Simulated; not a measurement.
```
Li Au F
1.0
     4.93798    0.00000    0.00000
    -2.46899    4.27642    0.00000
     0.00000    0.00000   13.55892
Li Au F
3 3 18
Cartesian
  2.4690 1.4255 11.2991
  0.0000 0.0000 6.7795
  0.0000 2.8510 2.2599
  2.4690 1.4255 4.5196
  0.0000 2.8510 9.0393
  0.0000 0.0000 0.0000
  0.9085 1.3595 5.6344
  -1.5605 2.7850 10.1540
  0.9086 4.2104 1.1148
  3.3064 0.1071 5.6344
  0.8374 1.5325 10.1540
  -1.6316 2.9580 1.1148
  3.1921 2.8099 5.6344
  0.7231 4.2353 10.1540
  0.7231 1.3844 1.1148
  1.5604 0.0660 12.4441
  4.0294 1.4914 3.4049
  1.5605 2.9169 7.9245
  4.1006 1.3184 12.4441
  1.6316 2.7439 3.4049
  -0.8374 4.1693 7.9245
  1.7459 2.8921 12.4441
  1.7459 0.0411 3.4049
  -0.7231 1.4666 7.9245
```

Space group R-3; the calculation finds a residual pressure of about 5 GPa at this fixed cell. The cell comes from a database of computed structures, not from a measurement.

Method: DFT PBE, scalar-relativistic, plane waves, PAW.

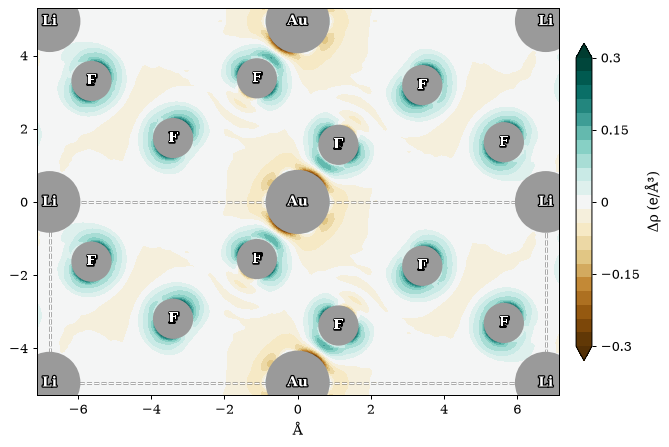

LiAuF$_{6}$. Bonding charge density, ρ(crystal) − Σ ρ(neutral atoms): a map on the (11̄0) plane of the conventional cell, with grey discs over the atomic cores. Cores are masked to 0.8 Å (Li), 0.9 Å (Au) and 0.6 Å (F).

Core electrons are frozen (PAW), so the fields are smoothed inside the atomic spheres.

Read the map: where is density gained and where lost?

Answer. Au–F (1.92 Å): Δρ is −0.14 e/Å³ at the midpoint (close to a masked core, so read it with care).
F–Li (2.00 Å): Δρ is +0.03 e/Å³ at the midpoint (close to a masked core, so read it with care).
Over the whole cell, outside the masked cores, the largest gain lies at the edge of the masked core of F, and the largest loss lies at the edge of the masked core of Au.
The rearranged charge, half the integral of |Δρ|, is about 0.24 e an atom.
Bader charges: Li +0.92, Au +2.14 and F −0.51 e.

Cost: the run behind this (8 atoms in its input) took 2.4 min (wall time) on one thread of Arm Neoverse V1, with a peak memory of 0.95 GiB. The command was `dft run input.yaml --threads 1 --pin off --max-ram 3072MiB --backend cpu --events-out ev --progress --plain --runs-dir out`. The host was shared with other jobs. The program was a development build.
